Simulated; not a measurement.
Ti12C: geometry relaxation (part 1 of 2)

System: Ti12C (slab, 13 atoms in the cell).
Method: DFT PBE, scalar-relativistic, plane waves, PAW, PAW set soft_1, no spin polarisation.

The structure derives from an entry of the Crystallography Open Database. The input holds or restrains some coordinates. Figures and captions count atoms from 1; the log counts them from 0 in places.

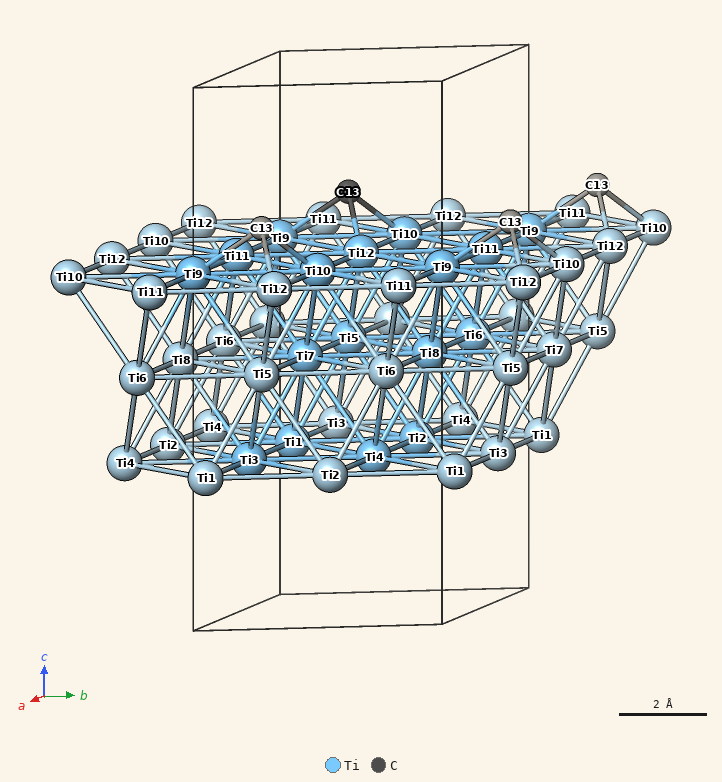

Figure 1. The starting structure (ball-and-stick view of the cell of the calculation, with the vacuum cut short, seen slightly off an axis; neighbours outside the cell are drawn fainter; atoms are numbered from 1 in the order of the input).

## Key numbers

- outcome: converged under the restraints of the input
- electrons treated: 148
- free energy: −30239.4162 eV
- work function, top face: 4.89 eV
- work function, bottom face: 4.59 eV
- Fermi energy: 1.941 eV
- gap on the k-point mesh: none (metallic)
- final volume: 585.51 Å³
- work function (upper face): 4.89 eV
- largest force (length of the vector) at the end, held atoms and coordinates included: 0.967 eV/Å
- hardware: 2 threads of AMD EPYC (Zen 5), 32 GiB of memory available, shared host
- wall time: 25 s (CPU time 50 s)
- peak memory: 1.1 GiB

## Notes

Warnings of the run: the exchange-correlation potential is rough where the density is thin.

## The input
```yaml
crystal:
  lattice:
    - [5.815089385, 0.0, 0.0]
    - [-2.9075446925, 5.0360151327, 0.0]
    - [0.0, 0.0, 19.9935258504]
  atoms:
    - { symbol: Ti, position: [0.3333333333, 0.1666666667, 0.2000647625] }
    - { symbol: Ti, position: [0.3333333333, 0.6666666667, 0.2000647625] }
    - { symbol: Ti, position: [0.8333333333, 0.1666666667, 0.2000647625] }
    - { symbol: Ti, position: [0.8333333333, 0.6666666667, 0.2000647625] }
    - { symbol: Ti, position: [0.1666666667, 0.3333333333, 0.3124429301] }
    - { symbol: Ti, position: [0.1666666667, 0.8333333333, 0.3124429301] }
    - { symbol: Ti, position: [0.6666666667, 0.3333333333, 0.3124429301] }
    - { symbol: Ti, position: [0.6666666667, 0.8333333333, 0.3124429301] }
    - { symbol: Ti, position: [0.0, 0.0, 0.4248138079] }
    - { symbol: Ti, position: [0.0, 0.5, 0.4248138079] }
    - { symbol: Ti, position: [0.5, 0.0, 0.4248138079] }
    - { symbol: Ti, position: [0.5, 0.5, 0.4248138079] }
    - { symbol: C, position: [0.1666666667, 0.3333333333, 0.482832589] }
basis:
  ecutwfc: 420
kpoints:
  mp_grid: { grid: [6, 6, 1] }
hamiltonian:
  xc: pbe
  pseudopotentials: { kind: paw, paw: { folder: soft_1 } }
scf:
  occupations: { method: gaussian, width: 0.1 }
output:
  forces: true
  eigenvalues: true
  write_density: true
  write_potential: true
  elf: true
  volumetric_format: npy
relax:
  adjacent_minimum: "off"
  f_tol: 0.025
  max_steps: 16
  constraints:
    - { sites: [0, 1, 2, 3, 4, 5, 6, 7, 8, 9, 10, 11] }
    - { sites: [12], fix: xy }
efield:
  axis: 3
  dipole_correction: true
  ramp_width: 0.04
```

Command:
```bash
dft run input.yaml --threads 2 --pin off --max-ram 6144MiB --backend cpu --events-out ev --progress --plain --runs-dir out
```

## The program's output
```
Engine: dft, x86_64-unknown-linux-gnu
Pseudopotentials: kind: paw
Pseudopotential: Ti, paw, valence charge 12, recommended cutoff 420 eV (normal), [file]
Pseudopotential: C, paw, valence charge 4, recommended cutoff 420 eV (normal), [file]
Functional definition: PBE
  parameter kappa = 0.804
  parameter beta = 0.06672455060314922
  exchange = pbe_x(kappa = kappa, mu = beta*pi^2/3)
  correlation = pbe_c(beta = beta)
Crystal: 13 atoms, lattice volume = 585.508 Å³
Basis set: ecut = 420 eV, 11479 PW (Γ), exchange–correlation on 80×80×270 points (8 copies of the dense FFT grid, shifted against one another)
Bands: 89, of which v1, the nominal top of the filled ones, is band 74 counted from 1 (73 counted from 0)
Symmetry: 6 space group operations
Space group: P3m1 (ITA 156), of the structure as read, at distance tolerance 8.4e-5 Å
k-points: 7 of 36 (time reversal used)
Non-local potential: Ti, projectors of the file, l = 0: 3, l = 1: 2, l = 2: 3, l = 3: 1
Non-local potential: C, projectors of the file, l = 0: 2, l = 1: 2, l = 2: 1
PAW form: soft (Blöchl's): semilocal exchange-correlation on the pseudo side does not see the compensation charge
PAW one-centre angular grid: Ti, 590 points (default); XC on 64 Gauss nodes
PAW one-centre angular grid: C, 110 points (default); XC on 64 Gauss nodes
Initial density: superposition of atomic densities (neutral atoms: chi_scale 0, normalization atom)
Initial wavefunctions: pseudopotential atomic-orbital guess
Functional: x = pbe(κ = 0.804, μ = 0.2195149727645171), c = pbe(β = 0.06672455060314922)
SCF iter   1: F=—  HF=-30252.684151 eV  |F-HF|=—  |Δ(HF+E_count)|=         —  Δρ=6.52e-2  dr2=1.62e2  ethr=3.10e-3  p=-0.000 e·Å  D=-1.45e-6 V/Å  ΔV_dip=0.00 eV  dr2_dipole=1.88e1  V_vac-E_F(+/−)=8.13/8.13 eV  ⟨swp⟩=10.6  Hψ=3161  notcnv=0
efield: sawtooth ramp at fractional position 0.8214 (placed from the atoms, in the widest stretch of the axis that holds none; the zero of the levels goes with the place), width 0.0400; the density the first Hamiltonian is built on has a dipole p = -0.000 e·Å; the dipole correction subtracts the counter field D = -1.45e-6 V/Å, which shifts the + side's vacuum level by +0.00 eV against the − side's; the planar-averaged density in the ramp window peaks in size at 1.5e-6 e/Å³
preconditioner: auto → LDOS  [metal: Δε(μ)=0.004 eV  Ē_g=3.185 eV  σ=0.100 eV  W_gap=0.02  n_scr=84 (ndim 8)  ℏωp=11.1 eV  f_vac=0.538  D(μ)=16.19/eV (n_scr^D=98)  β→1.0]
SCF iter   2: F=—  HF=-30252.231028 eV  |F-HF|=—  |Δ(HF+E_count)|=   4.53e-1  Δρ=6.61e-2  dr2=2.60e2  ethr=3.10e-3  p=-0.627 e·Å  D=-1.94e-1 V/Å  ΔV_dip=3.87 eV  dr2_dipole=7.40e1  V_vac-E_F(+/−)=4.70/0.82 eV  ⟨swp⟩=9.1  Hψ=2610  notcnv=0  defer=28
SCF iter   3: F=—  HF=-30239.305714 eV  |F-HF|=—  |Δ(HF+E_count)|=    1.29e1  Δρ=1.27e-2  dr2=4.42e0  ethr=3.10e-3  p=-0.154 e·Å  D=-4.76e-2 V/Å  ΔV_dip=0.95 eV  dr2_dipole=1.73e0  V_vac-E_F(+/−)=5.77/4.82 eV  ⟨swp⟩=5.6  Hψ=1617  notcnv=0  defer=27
SCF iter   4: F=—  HF=-30239.292472 eV  |F-HF|=—  |Δ(HF+E_count)|=   1.32e-2  Δρ=4.05e-3  dr2=1.66e-1  ethr=2.98e-3  p=-0.075 e·Å  D=-2.30e-2 V/Å  ΔV_dip=0.46 eV  dr2_dipole=1.02e-2  V_vac-E_F(+/−)=5.37/4.91 eV  ⟨swp⟩=4.6  Hψ=1028  notcnv=0  defer=25
SCF iter   5: F=—  HF=-30239.281874 eV  |F-HF|=—  |Δ(HF+E_count)|=   1.06e-2  Δρ=1.76e-3  dr2=3.11e-2  ethr=1.12e-4  p=-0.078 e·Å  D=-2.40e-2 V/Å  ΔV_dip=0.48 eV  dr2_dipole=2.64e-3  V_vac-E_F(+/−)=5.20/4.72 eV  ⟨swp⟩=3.9  Hψ=1043  notcnv=0  defer=26
SCF iter   6: F=—  HF=-30239.284624 eV  |F-HF|=—  |Δ(HF+E_count)|=   2.75e-3  Δρ=6.81e-4  dr2=4.64e-3  ethr=2.10e-5  p=-0.074 e·Å  D=-2.30e-2 V/Å  ΔV_dip=0.46 eV  dr2_dipole=1.20e-4  V_vac-E_F(+/−)=5.15/4.69 eV  ⟨swp⟩=2.3  Hψ=825  notcnv=0  defer=24
SCF iter   7: F=—  HF=-30239.285989 eV  |F-HF|=—  |Δ(HF+E_count)|=   1.37e-3  Δρ=3.42e-4  dr2=1.53e-3  ethr=3.13e-6  p=-0.077 e·Å  D=-2.39e-2 V/Å  ΔV_dip=0.48 eV  dr2_dipole=1.54e-6  V_vac-E_F(+/−)=5.12/4.64 eV  ⟨swp⟩=2.3  Hψ=822  notcnv=0  defer=24
SCF iter   8: F=—  HF=-30239.286128 eV  |F-HF|=—  |Δ(HF+E_count)|=   1.39e-4  Δρ=1.24e-4  dr2=2.27e-4  ethr=1.03e-6  p=-0.079 e·Å  D=-2.45e-2 V/Å  ΔV_dip=0.49 eV  dr2_dipole=2.60e-7  V_vac-E_F(+/−)=5.10/4.61 eV  ⟨swp⟩=2.0  Hψ=789  notcnv=0  defer=24
SCF iter   9: F=—  HF=-30239.286163 eV  |F-HF|=—  |Δ(HF+E_count)|=   3.53e-5  Δρ=6.51e-5  dr2=8.01e-5  ethr=1.53e-7  p=-0.081 e·Å  D=-2.51e-2 V/Å  ΔV_dip=0.50 eV  dr2_dipole=1.18e-5  V_vac-E_F(+/−)=5.09/4.59 eV  ⟨swp⟩=2.4  Hψ=804  notcnv=0  defer=24
SCF iter  10: F=-30239.286171 eV  HF=-30239.286172 eV  |F-HF|=3.43e-7  |Δ(HF+E_count)|=   8.54e-6  Δρ=1.92e-5  dr2=4.32e-6  ethr=1.06e-8  p=-0.082 e·Å  D=-2.54e-2 V/Å  ΔV_dip=0.51 eV  dr2_dipole=9.32e-7  V_vac-E_F(+/−)=5.09/4.59 eV  ⟨swp⟩=30.1  Hψ=6779  notcnv=0
SCF 1 converged in 10 iterations: F = -30239.286171 eV  dr2 = 4.32e-6
  greatest PAW one-centre occupation: 0.999 electrons in one spin orbital (limit 2), on the Ti atom at site 7 (counted from 0), in its partial waves of l = 0
relax step   1: F+E_penalty+E_count = -30239.28617134 eV  Δ(F+E_penalty+E_count) = +0.000e0 eV  max|allowed force component| = 1.632e0 eV/Å  Δτ_max = 0.0000 Å  (10 SCF iters, dr2 threshold 1.56e-5 eV, accepted)
Initial density: handed on by an earlier stage of this run
Initial wavefunctions: those handed on with the density
iter 1 solved again at ethr=8.54e-5 eV; its pass at ethr=3.10e-3 eV (dr2=1.26e-1 eV) is discarded
SCF iter   1: F=—  HF=-30239.403145 eV  |F-HF|=—  |Δ(HF+E_count)|=         —  Δρ=2.68e-3  dr2=1.37e-1  ethr=8.54e-5  p=-0.082 e·Å  D=-2.54e-2 V/Å  ΔV_dip=0.51 eV  dr2_dipole=1.63e-2  V_vac-E_F(+/−)=5.10/4.59 eV  ⟨swp⟩=2.0  Hψ=1782  notcnv=0  defer=13
efield: sawtooth ramp at fractional position 0.8214 (handed on by an earlier solve), width 0.0400; the density the first Hamiltonian is built on has a dipole p = -0.082 e·Å; the dipole correction subtracts the counter field D = -2.54e-2 V/Å, which shifts the + side's vacuum level by +0.51 eV against the − side's; the planar-averaged density in the ramp window peaks in size at 5.3e-6 e/Å³
preconditioner: auto → LDOS  [metal: Δε(μ)=0.020 eV  Ē_g=2.498 eV  σ=0.100 eV  W_gap=0.11  n_scr=84 (ndim 8)  ℏωp=11.1 eV  f_vac=0.557  D(μ)=24.99/eV (n_scr^D=214)  β→1.0]
SCF iter   2: F=—  HF=-30239.393568 eV  |F-HF|=—  |Δ(HF+E_count)|=   9.58e-3  Δρ=1.72e-3  dr2=3.07e-2  ethr=8.54e-5  p=-0.060 e·Å  D=-1.84e-2 V/Å  ΔV_dip=0.37 eV  dr2_dipole=1.76e-3  V_vac-E_F(+/−)=4.96/4.59 eV  ⟨swp⟩=2.0  Hψ=800  notcnv=0  defer=13
SCF iter   3: F=—  HF=-30239.387606 eV  |F-HF|=—  |Δ(HF+E_count)|=   5.96e-3  Δρ=4.65e-4  dr2=5.10e-3  ethr=2.08e-5  p=-0.067 e·Å  D=-2.06e-2 V/Å  ΔV_dip=0.41 eV  dr2_dipole=7.94e-4  V_vac-E_F(+/−)=5.00/4.59 eV  ⟨swp⟩=2.7  Hψ=953  notcnv=0  defer=13
SCF iter   4: F=—  HF=-30239.387145 eV  |F-HF|=—  |Δ(HF+E_count)|=   4.61e-4  Δρ=2.07e-4  dr2=9.71e-4  ethr=3.45e-6  p=-0.065 e·Å  D=-2.01e-2 V/Å  ΔV_dip=0.40 eV  dr2_dipole=1.68e-4  V_vac-E_F(+/−)=4.99/4.59 eV  ⟨swp⟩=2.1  Hψ=915  notcnv=0  defer=13
SCF iter   5: F=-30239.387062 eV  HF=-30239.387098 eV  |F-HF|=3.59e-5  |Δ(HF+E_count)|=   4.65e-5  Δρ=4.55e-5  dr2=3.63e-5  ethr=6.76e-8  p=-0.064 e·Å  D=-1.98e-2 V/Å  ΔV_dip=0.40 eV  dr2_dipole=1.17e-5  V_vac-E_F(+/−)=4.98/4.58 eV  ⟨swp⟩=21.4  Hψ=6801  notcnv=0
SCF 2 converged in 5 iterations: F = -30239.387062 eV  dr2 = 3.63e-5
  Residual-converged pass: ⟨swp⟩=1.0  Hψ=651  notcnv=0  max |occ|·‖R‖ = 7.0e-9 eV (tolerance 1.0e-8 eV)  dr2=3.63e-5  dr2_onsite=7.41e-7  max |Δocc| = 5.8e-12
  greatest PAW one-centre occupation: 0.999 electrons in one spin orbital (limit 2), on the Ti atom at site 5 (counted from 0), in its partial waves of l = 0
relax step   2: F+E_penalty+E_count = -30239.38706219 eV  Δ(F+E_penalty+E_count) = -1.009e-1 eV  max|allowed force component| = 7.876e-1 eV/Å  Δτ_max = 0.0831 Å  (5 SCF iters, dr2 threshold 1.00e-4 eV, accepted)
SCF iter   1: F=—  HF=-30239.429841 eV  |F-HF|=—  |Δ(HF+E_count)|=         —  Δρ=2.52e-3  dr2=1.19e-1  ethr=7.19e-4  p=-0.064 e·Å  D=-1.98e-2 V/Å  ΔV_dip=0.40 eV  dr2_dipole=1.42e-2  V_vac-E_F(+/−)=4.99/4.59 eV  ⟨swp⟩=2.4  Hψ=1059  notcnv=0  defer=16
efield: sawtooth ramp at fractional position 0.8214 (handed on by an earlier solve), width 0.0400; the density the first Hamiltonian is built on has a dipole p = -0.064 e·Å; the dipole correction subtracts the counter field D = -1.98e-2 V/Å, which shifts the + side's vacuum level by +0.40 eV against the − side's; the planar-averaged density in the ramp window peaks in size at 5.0e-6 e/Å³
preconditioner: auto → LDOS  [metal: Δε(μ)=0.020 eV  Ē_g=2.515 eV  σ=0.100 eV  W_gap=0.11  n_scr=84 (ndim 8)  ℏωp=11.1 eV  f_vac=0.558  D(μ)=24.93/eV (n_scr^D=214)  β→1.0]
SCF iter   2: F=—  HF=-30239.421311 eV  |F-HF|=—  |Δ(HF+E_count)|=   8.53e-3  Δρ=1.52e-3  dr2=2.67e-2  ethr=8.05e-5  p=-0.044 e·Å  D=-1.35e-2 V/Å  ΔV_dip=0.27 eV  dr2_dipole=3.43e-3  V_vac-E_F(+/−)=4.86/4.59 eV  ⟨swp⟩=2.3  Hψ=904  notcnv=0  defer=16
SCF iter   3: F=—  HF=-30239.416655 eV  |F-HF|=—  |Δ(HF+E_count)|=   4.66e-3  Δρ=4.39e-4  dr2=4.75e-3  ethr=1.80e-5  p=-0.051 e·Å  D=-1.57e-2 V/Å  ΔV_dip=0.31 eV  dr2_dipole=6.96e-4  V_vac-E_F(+/−)=4.90/4.59 eV  ⟨swp⟩=2.7  Hψ=901  notcnv=0  defer=16
SCF iter   4: F=—  HF=-30239.416247 eV  |F-HF|=—  |Δ(HF+E_count)|=   4.08e-4  Δρ=1.70e-4  dr2=7.07e-4  ethr=3.21e-6  p=-0.049 e·Å  D=-1.52e-2 V/Å  ΔV_dip=0.30 eV  dr2_dipole=1.66e-4  V_vac-E_F(+/−)=4.89/4.59 eV  ⟨swp⟩=2.4  Hψ=929  notcnv=0  defer=16
SCF iter   5: F=-30239.416203 eV  HF=-30239.416216 eV  |F-HF|=1.32e-5  |Δ(HF+E_count)|=   3.05e-5  Δρ=3.93e-5  dr2=1.81e-5  ethr=2.62e-8  p=-0.049 e·Å  D=-1.50e-2 V/Å  ΔV_dip=0.30 eV  dr2_dipole=4.12e-6  V_vac-E_F(+/−)=4.89/4.59 eV  ⟨swp⟩=22.0  Hψ=6381  notcnv=0
SCF 3 converged in 5 iterations: F = -30239.416203 eV  dr2 = 1.81e-5
  Residual-converged pass: ⟨swp⟩=1.1  Hψ=652  notcnv=0  max |occ|·‖R‖ = 6.9e-9 eV (tolerance 1.0e-8 eV)  dr2=1.81e-5  dr2_onsite=6.03e-7  max |Δocc| = 3.0e-11
  greatest PAW one-centre occupation: 0.999 electrons in one spin orbital (limit 2), on the Ti atom at site 6 (counted from 0), in its partial waves of l = 0
relax step   3: F+E_penalty+E_count = -30239.41620295 eV  Δ(F+E_penalty+E_count) = -2.914e-2 eV  max|allowed force component| = 4.340e-3 eV/Å  Δτ_max = 0.0734 Å  (5 SCF iters, dr2 threshold 3.88e-5 eV, accepted)
iter 1 solved again at ethr=1.19e-8 eV; its pass at ethr=3.10e-3 eV (dr2=1.76e-5 eV) is discarded
SCF iter   1: F=—  HF=-30239.416085 eV  |F-HF|=—  |Δ(HF+E_count)|=         —  Δρ=3.92e-5  dr2=1.76e-5  ethr=1.19e-8  p=-0.049 e·Å  D=-1.50e-2 V/Å  ΔV_dip=0.30 eV  dr2_dipole=3.94e-6  V_vac-E_F(+/−)=4.89/4.59 eV  ⟨swp⟩=1.0  Hψ=1498  notcnv=0
efield: sawtooth ramp at fractional position 0.8214 (handed on by an earlier solve), width 0.0400; the density the first Hamiltonian is built on has a dipole p = -0.049 e·Å; the dipole correction subtracts the counter field D = -1.50e-2 V/Å, which shifts the + side's vacuum level by +0.30 eV against the − side's; the planar-averaged density in the ramp window peaks in size at 5.1e-6 e/Å³
preconditioner: auto → LDOS  [metal: Δε(μ)=0.016 eV  Ē_g=2.508 eV  σ=0.100 eV  W_gap=0.09  n_scr=84 (ndim 8)  ℏωp=11.1 eV  f_vac=0.558  D(μ)=24.65/eV (n_scr^D=214)  β→1.0]
SCF iter   2: F=—  HF=-30239.416222 eV  |F-HF|=—  |Δ(HF+E_count)|=   1.37e-4  Δρ=2.55e-5  dr2=6.30e-6  ethr=1.19e-8  p=-0.049 e·Å  D=-1.50e-2 V/Å  ΔV_dip=0.30 eV  dr2_dipole=6.18e-9  V_vac-E_F(+/−)=4.89/4.59 eV  ⟨swp⟩=2.0  Hψ=959  notcnv=0
SCF iter   3: F=—  HF=-30239.416221 eV  |F-HF|=—  |Δ(HF+E_count)|=   7.67e-7  Δρ=1.10e-5  dr2=1.66e-6  ethr=4.26e-9  p=-0.048 e·Å  D=-1.50e-2 V/Å  ΔV_dip=0.30 eV  dr2_dipole=2.34e-7  V_vac-E_F(+/−)=4.89/4.59 eV  ⟨swp⟩=2.0  Hψ=958  notcnv=0
SCF iter   4: F=—  HF=-30239.416222 eV  |F-HF|=—  |Δ(HF+E_count)|=   2.07e-7  Δρ=4.59e-6  dr2=2.41e-7  ethr=1.12e-9  p=-0.048 e·Å  D=-1.50e-2 V/Å  ΔV_dip=0.30 eV  dr2_dipole=2.60e-8  V_vac-E_F(+/−)=4.89/4.59 eV  ⟨swp⟩=2.0  Hψ=763  notcnv=0
SCF iter   5: F=-30239.416222 eV  HF=-30239.416222 eV  |F-HF|=3.60e-9  |Δ(HF+E_count)|=   7.15e-8  Δρ=1.17e-6  dr2=2.00e-8  ethr=6.76e-11  p=-0.048 e·Å  D=-1.50e-2 V/Å  ΔV_dip=0.30 eV  dr2_dipole=7.96e-10  V_vac-E_F(+/−)=4.89/4.59 eV  ⟨swp⟩=12.1  Hψ=4253  notcnv=0
SCF 4 converged in 5 iterations: F = -30239.416222 eV  dr2 = 2.00e-8
relax step   4: F+E_penalty+E_count = -30239.41622172 eV  Δ(F+E_penalty+E_count) = -1.877e-5 eV  max|allowed force component| = 3.789e-3 eV/Å  Δτ_max = 0.0000 Å  (5 SCF iters, accepted)
```

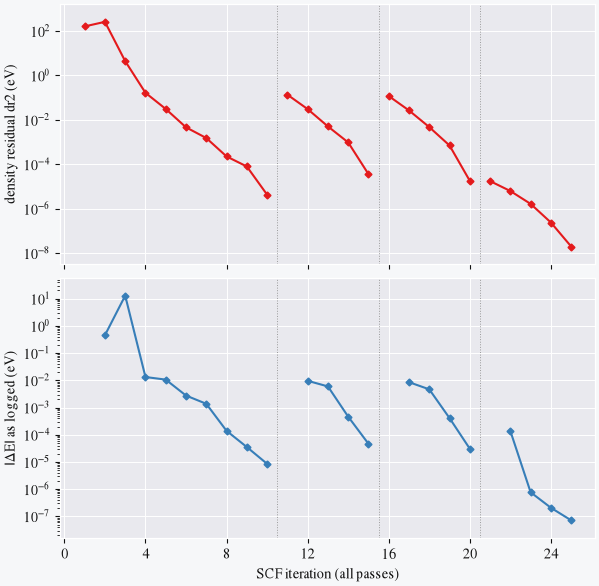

Figure 2. Convergence of the self-consistent field: density residual dr2 and size of the energy change against the SCF iteration. The dotted lines part the SCF passes of the relaxation: geometry steps, rejected trials and re-solves on a re-selected basis. The passes take 10, 5, 5 and 5 iterations.

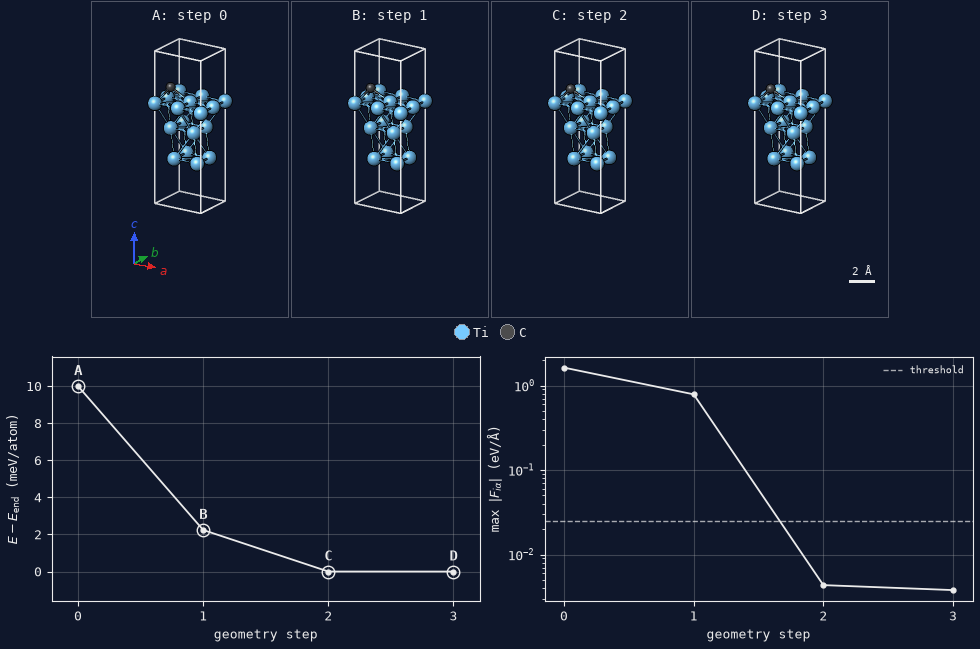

Figure 3. Frames of the restrained relaxation (ball-and-stick view of the cell of the calculation, with the vacuum cut short, seen slightly off an axis) above the curves, on which the letters mark them (the first geometry is step 0 here and step 1 in the log).
